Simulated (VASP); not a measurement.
WO₃ (space group P4/nmm, No. 129). Coordinates: the end point of a relaxation with VASP Kohn-Sham DFT of a periodic cell, revPBE with D3, VASP PAW PBE potentials, recommended (VASP).

```yaml
crystal:
  lattice:
    - [5.34258, 0.00000, 0.00000]
    - [0.00000, 5.34258, 0.00000]
    - [0.00000, 0.00000, 4.01795]
  atoms:
    - { symbol: W, position: [0.50000, 0.00000, 0.07183] }
    - { symbol: W, position: [0.00000, 0.50000, 0.92817] }
    - { symbol: O, position: [0.50000, 0.00000, 0.50958] }
    - { symbol: O, position: [0.00000, 0.50000, 0.49042] }
    - { symbol: O, position: [0.75000, 0.75000, 0.00000] }
    - { symbol: O, position: [0.25000, 0.75000, 0.00000] }
    - { symbol: O, position: [0.25000, 0.25000, 0.00000] }
    - { symbol: O, position: [0.75000, 0.25000, 0.00000] }
```

Describe how the polyhedra about W are linked (bonds: O–W below 2.5 Å).

W: WO6 octahedron, sharing corners with six neighbours.

They form a three-dimensional framework of corner-sharing octahedra.

Centre to centre across a shared corner: 3.82 to 4.02 Å.

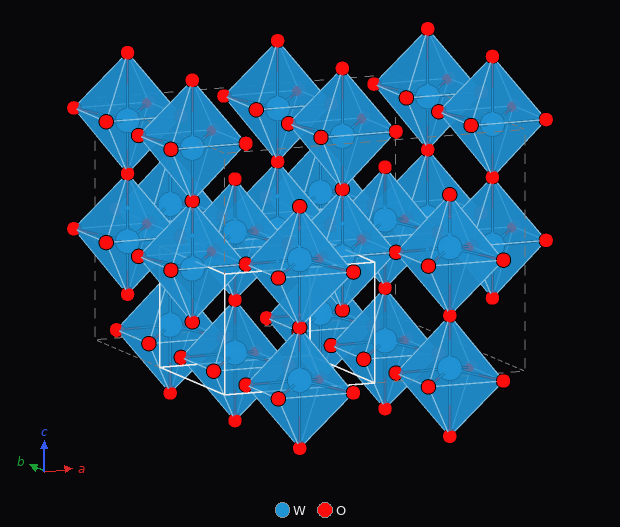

Polyhedra are drawn about W (bonds: O–W below 2.5 Å); other atoms are plain spheres.

The revPBE+D3 cell relaxation behind this (8 atoms in its input) needed 14 min on one MPI rank of Intel Xeon 6975P-C (Granite Rapids). Launch command: `mpirun -np 1 vasp_std > vasp.out`. The host was shared with other jobs.
